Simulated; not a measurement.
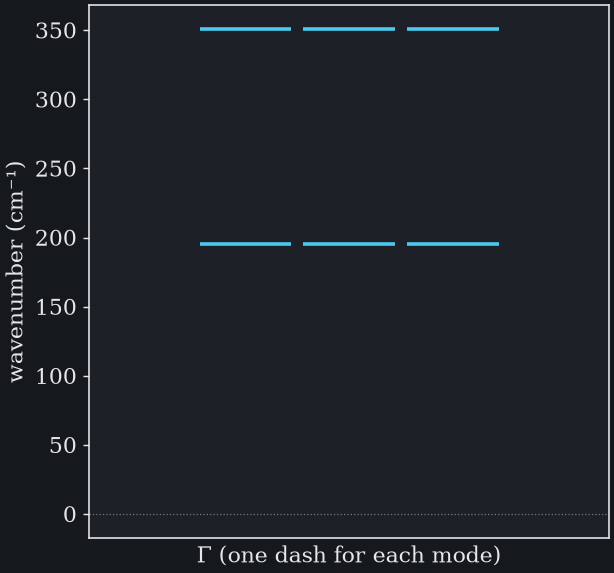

Plotted: zone-centre optical phonon frequencies (the three acoustic modes are left out).

Method: harmonic phonon frequencies at the zone centre with atoms at rest in the given cell, without the long-range term of polar modes, the three translations left out, imaginary frequencies are negative; plane waves with PAW datasets, Γ-centred k mesh. Level: LDA, no spin polarisation.

### For which of these solids was it computed?
A. ZrGa₃, I4/mmm (No. 139), 16.4 Å³/atom
B. PIr₂, Fm-3m (No. 225), 13.6 Å³/atom
C. YPd₃, Pm-3m (No. 221), 16.2 Å³/atom

B, PIr₂: modes from 195.0 to 350.6 cm⁻¹. The others give: ZrGa₃, modes from 49.6 to 254.4 cm⁻¹; YPd₃, modes from 133.1 to 199.0 cm⁻¹.

For PIr₂, limits of the calculation: metal sensitive to the k mesh.

For YPd₃, limits of the calculation: metal sensitive to the k mesh.

For ZrGa₃, limits of the calculation: metal sensitive to the k mesh.

Of two of the runs behind this (LDA phonon), the shorter took 2 min of wall time and the longer 4 min, on one thread of Arm Neoverse N1 or Arm Neoverse V1. The hosts were shared, so the times are rough. The program was a development build.
